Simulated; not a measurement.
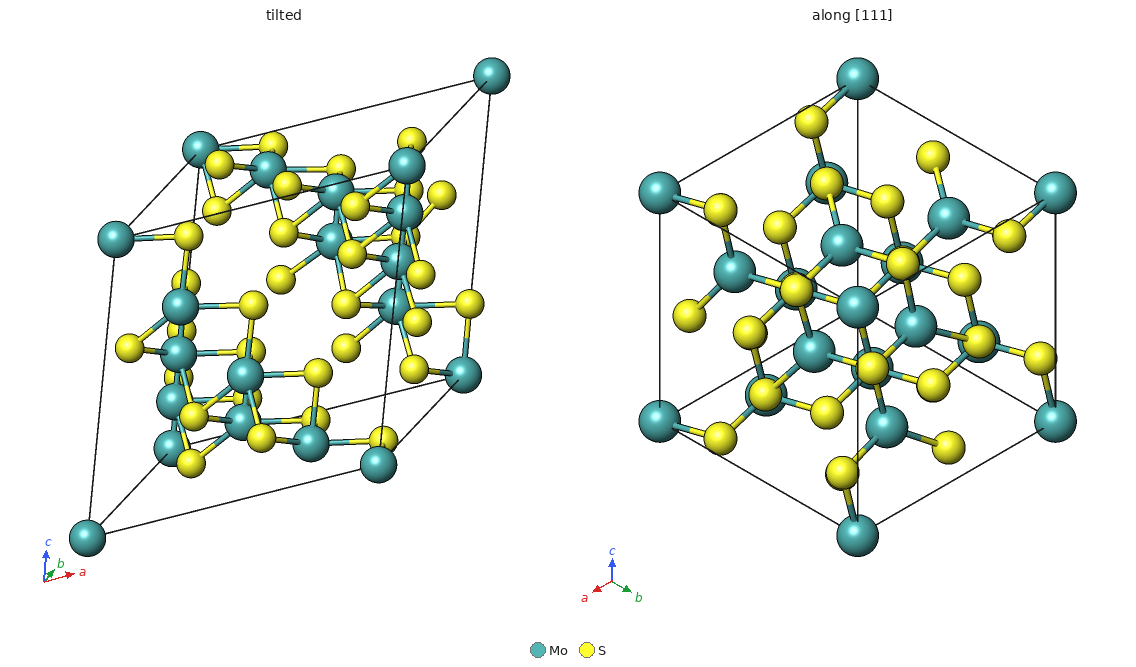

The image is a ball-and-stick drawing of a crystal, viewed slightly off an axis and along [111]. The lines enclose the simulation cell; boundary atoms appear with their images.

Notes on the structure:

- The stoichiometry is Mo13S27.
- With Z = 1, the cell contains 13 Mo, 27 S.
- Around each Mo lie six S in a trigonal prismatic arrangement. Some metal-metal contacts may not be counted.
- The contacts within bonding distance build Mo13S27 layers parallel to (111).

Origin of the cell: a structure listed in the Materials Project, repeated into a supercell with a point defect put in. The atoms were relaxed in a fixed cell with DFT PBE, scalar-relativistic, plane waves, PAW.

Timing: the PBE relaxation behind this (40 atoms in its input) took 99 s on 4 threads of Intel Xeon 6975P-C (Granite Rapids), with a peak memory of 3.4 GiB. The host was shared, and the program was a development build.
